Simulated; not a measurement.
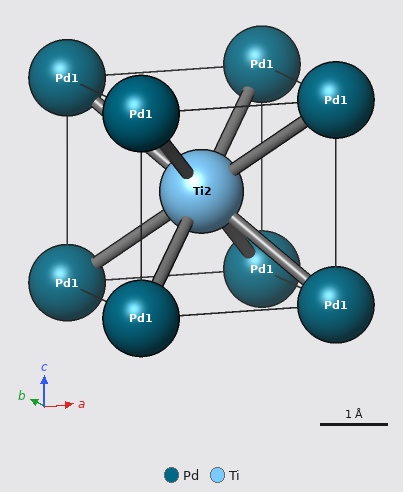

Fig. 1: The structure as given in the input (ball-and-stick view of the cell of the calculation, seen slightly off an axis; atoms are numbered from 1 in the order of the input). Near neighbours in the crystal (not all of them lie inside the picture): Pd has 8 Ti at 2.70 Å; Ti has 8 Pd at 2.70 Å.

# TiPd: one change and its effect

System: TiPd (2 atoms in the cell).
Method of run A: Kohn-Sham DFT of a periodic cell, LDA, built-in PAW, no spin polarisation.

The structure derives from an entry of the Crystallography Open Database. Text and figures count atoms from 1; the logs count them from 0 in places.

### Input file, run A
```yaml
crystal:
  lattice:
    - [3.1150838257, 0.0, 0.0]
    - [0.0, 3.1150838257, 0.0]
    - [0.0, 0.0, 3.1150838257]
  atoms:
    - { symbol: Pd, position: [0.0, 0.0, 0.0] }
    - { symbol: Ti, position: [0.5, 0.5, 0.5] }
hamiltonian:
  xc: lda
  pseudopotentials: { kind: paw }
kpoints:
  mp_grid: { grid: [8, 8, 8] }
scf:
  occupations: { method: fermi_dirac, width: 0.05 }
output:
  forces: true
  stress: true
  eigenvalues: true
```

Launched with:
```bash
dft run input.yaml --threads 2 --pin off --max-ram 5632MiB --backend cpu --events-out ev --progress --plain --runs-dir out
```

Hardware: 2 threads of Arm Neoverse V1, 24 GiB of memory available, shared host.

### Output, shortened to warnings, some set-up lines, iterations and results (run A)
```
Basis set: ecut = 420 eV, 619 PW (Γ)
Symmetry: 48 space group operations
k-points: 35 of 512
Initial density: superposition of atomic densities (neutral atoms: chi_scale 0, normalization atom), corrected by the library's trained network
[...]
SCF iter   1: F=—  HF=-9295.878721 eV  |F-HF|=—  |Δ(HF+E_count)|=         —  Δρ=1.15e-2  dr2=4.22e-2  ethr=1.77e-3  ⟨swp⟩=5.3  Hψ=2720  notcnv=0
SCF iter   2: F=—  HF=-9295.873565 eV  |F-HF|=—  |Δ(HF+E_count)|=   5.16e-3  Δρ=5.54e-3  dr2=1.17e-2  ethr=1.41e-4  ⟨swp⟩=2.0  Hψ=1056  notcnv=0
SCF iter   3: F=—  HF=-9295.871906 eV  |F-HF|=—  |Δ(HF+E_count)|=   1.66e-3  Δρ=1.02e-3  dr2=4.86e-4  ethr=3.91e-5  ⟨swp⟩=1.5  Hψ=724  notcnv=0
SCF iter   4: F=—  HF=-9295.871857 eV  |F-HF|=—  |Δ(HF+E_count)|=   4.88e-5  Δρ=1.18e-4  dr2=2.74e-6  ethr=1.62e-6  ⟨swp⟩=2.0  Hψ=790  notcnv=0
SCF iter   5: F=—  HF=-9295.871862 eV  |F-HF|=—  |Δ(HF+E_count)|=   4.66e-6  Δρ=9.15e-6  dr2=1.62e-8  ethr=9.12e-9  ⟨swp⟩=2.0  Hψ=912  notcnv=0
SCF iter   6: F=-9295.871862 eV  HF=-9295.871862 eV  |F-HF|=6.24e-10  |Δ(HF+E_count)|=   2.30e-9  Δρ=1.79e-6  dr2=6.11e-10  ethr=5.39e-11  ⟨swp⟩=1.9  Hψ=2166  notcnv=0
SCF 1 converged in 6 iterations: F = -9295.871862 eV  dr2 = 6.11e-10
SCF converged after 6 iterations
Free energy (F): -9295.871862 eV
Harris-Foulkes:  -9295.871862 eV  (|F-HF|=6.24e-10)
Internal energy: -9295.842625 eV  (E = F + TS)
E sigma→0 (E₀):  -9295.857243 eV
Entropy (-TS):   -0.029237 eV (-14.619 meV/atom)
Fermi energy:    17.909213 eV
--- Per-component energies (eV) ---
  E_band       = -300.306084
  E_kinetic    = 787.721867
  E_local      = -2637.791265  (includes V_loc(G=0)·N_el)
  E_nonlocal   = 232.226632
  E_hartree    = 1077.595865
  E_xc         = -266.085215
  E_vxc        = -335.232342  (∫ρ·V_xc dr)
  E_paw        = -4620.765310  (= ΣΔE_a)
  E_vpaw       = -502.423322  (= ΣTr[D̂ρ^β])
  E_aug_tail   = 0.000303  (compensation charges beyond the density's cutoff)
  E_ewald      = -3869.752185
  E_core_change = 1.006684  (= ΣΔE_core)
  E_smearing   = -0.029237  (= −TS)
  E_closure    = -0.000000  (closes the sum)
  Σ components = -9295.871862   (vs F -9295.871862, Δ=0.00e0)
--- Forces (eV/Å), atoms counted from 1 ---
  atom   1  Pd     0.00000000     0.00000000     0.00000000
  atom   2  Ti     0.00000000     0.00000000    -0.00000000
  max |Σ_I F_I| component: 1.72e-29 eV/Å
--- Stress (GPa, compression-positive) ---
       -2.143821      -0.000000       0.000000
       -0.000000      -2.143821       0.000000
        0.000000       0.000000      -2.143821
  P = ⅓ Tr σ = -2.1438 GPa (-21.438 kbar)
```

Run B used a changed input.

### The two runs side by side

| quantity | run A | run B |
| --- | --- | --- |
| outcome | converged | converged |
| free energy per atom (eV) | −4647.9359 | −4745.5105 |
| energy per atom, smearing taken to zero (eV) | −4647.9286 | −4745.5041 |
| gap on the mesh (eV) | 0.00 | 0.00 |
| pressure (GPa) | −2.14 | 7.12 |
| largest force (eV/Å) | 0.000 | 0.000 |
| SCF iterations | 6 | 7 |
| irreducible k-points | 35 | 35 |
| plane waves at Γ | 619 | 751 |
| wall time (shared host) | 0.78 s | 1.8 s |

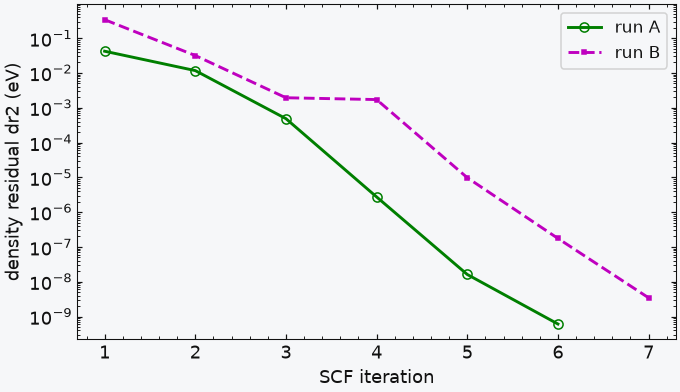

Fig. 2: Convergence of the two runs: density residual dr2 against the SCF iteration. Run A takes 6 iterations in all, and run B takes 7.

Which change of the input explains these differences?

The change (lines with − go, lines with + come):
```diff
-  xc: lda
+  xc: r2scan
```

The total energies belong to different methods, so their difference says nothing on which is more stable or more accurate. The pressure goes from −2.14 to 7.12 GPa. The functional changes from LDA to r2SCAN. The SCF takes 7 iterations against 6. The default cutoff goes from 420 to 500 eV with the change. The plane waves at Γ go from 619 to 751.

### Output, shortened to warnings, some set-up lines, iterations and results (run B)
```
Basis set: ecut = 500 eV, 751 PW (Γ), exchange–correlation on 96×96×96 points (64 copies of the dense FFT grid, shifted against one another)
Symmetry: 48 space group operations
k-points: 35 of 512
Initial density: superposition of atomic densities (neutral atoms: chi_scale 0, normalization atom), corrected by the library's trained network
[...]
SCF iter   1: F=—  HF=-9491.027917 eV  |F-HF|=—  |Δ(HF+E_count)|=         —  Δρ=2.71e-2  dr2=3.40e-1  dr2_τ=3.36e-2  ethr=1.77e-3  ⟨swp⟩=5.3  Hψ=2714  notcnv=0
SCF iter   2: F=—  HF=-9491.021620 eV  |F-HF|=—  |Δ(HF+E_count)|=   6.30e-3  Δρ=1.23e-2  dr2=3.17e-2  dr2_τ=1.27e-2  ethr=1.13e-3  ⟨swp⟩=2.0  Hψ=1066  notcnv=0
SCF iter   3: F=—  HF=-9491.020483 eV  |F-HF|=—  |Δ(HF+E_count)|=   1.14e-3  Δρ=3.52e-3  dr2=1.94e-3  dr2_τ=2.22e-4  ethr=1.06e-4  ⟨swp⟩=2.0  Hψ=1032  notcnv=0
SCF iter   4: F=—  HF=-9491.021016 eV  |F-HF|=—  |Δ(HF+E_count)|=   5.33e-4  Δρ=2.46e-3  dr2=1.72e-3  dr2_τ=1.59e-4  ethr=6.47e-6  ⟨swp⟩=2.0  Hψ=1049  notcnv=0
SCF iter   5: F=—  HF=-9491.020956 eV  |F-HF|=—  |Δ(HF+E_count)|=   6.05e-5  Δρ=3.63e-4  dr2=9.79e-6  dr2_τ=3.12e-6  ethr=5.74e-6  ⟨swp⟩=2.5  Hψ=1050  notcnv=0
SCF iter   6: F=—  HF=-9491.020967 eV  |F-HF|=—  |Δ(HF+E_count)|=   1.15e-5  Δρ=3.11e-5  dr2=1.76e-7  dr2_τ=4.88e-8  ethr=3.26e-8  ⟨swp⟩=2.0  Hψ=1134  notcnv=0
SCF iter   7: F=-9491.020967 eV  HF=-9491.020967 eV  |F-HF|=1.82e-12  |Δ(HF+E_count)|=   5.81e-8  Δρ=4.82e-6  dr2=3.46e-9  dr2_τ=1.74e-10  ethr=3.33e-10  ⟨swp⟩=5.0  Hψ=2592  …
SCF 1 converged in 7 iterations: F = -9491.020967 eV  dr2 = 3.46e-9
SCF converged after 7 iterations
Free energy (F): -9491.020967 eV
Harris-Foulkes:  -9491.020967 eV  (|F-HF|=1.82e-12)
Internal energy: -9490.995270 eV  (E = F + TS)
E sigma→0 (E₀):  -9491.008119 eV
Entropy (-TS):   -0.025697 eV (-12.849 meV/atom)
Fermi energy:    18.251581 eV
--- Per-component energies (eV) ---
  E_band       = -325.664811
  E_kinetic    = 789.425488
  E_local      = -2629.740041  (includes V_loc(G=0)·N_el)
  E_nonlocal   = 221.901232
  E_hartree    = 1080.471444
  E_xc         = -255.042478
  E_vxc        = -368.996506  (∫ρ·V_xc dr)
  E_paw        = -4827.553396  (= ΣΔE_a)
  E_vpaw       = -526.203598  (= ΣTr[D̂ρ^β])
  E_aug_tail   = 0.000210  (compensation charges beyond the density's cutoff)
  E_vtau       = 27.006174  (kinetic-family band-sum trace: ∫τ·v_τ [+ j·A + Jᵃ·Aᵃ] dr)
  E_ewald      = -3869.752185
  E_core_change = -0.705544  (= ΣΔE_core)
  E_smearing   = -0.025697  (= −TS)
  E_closure    = 0.000000  (closes the sum)
  Σ components = -9491.020967   (vs F -9491.020967, Δ=0.00e0)
--- Forces (eV/Å), atoms counted from 1 ---
  atom   1  Pd    -0.00000000     0.00000000     0.00000000
  atom   2  Ti     0.00000000    -0.00000000    -0.00000000
  max |Σ_I F_I| component: 4.21e-30 eV/Å
--- Stress (GPa, compression-positive) ---
        7.116973       0.000000      -0.000000
        0.000000       7.116973       0.000000
        0.000000       0.000000       7.116973
  P = ⅓ Tr σ = 7.1170 GPa (71.170 kbar)
```

For run B: The cell is under a pressure of 7.1 GPa at this level, so it is not at its volume of zero pressure.
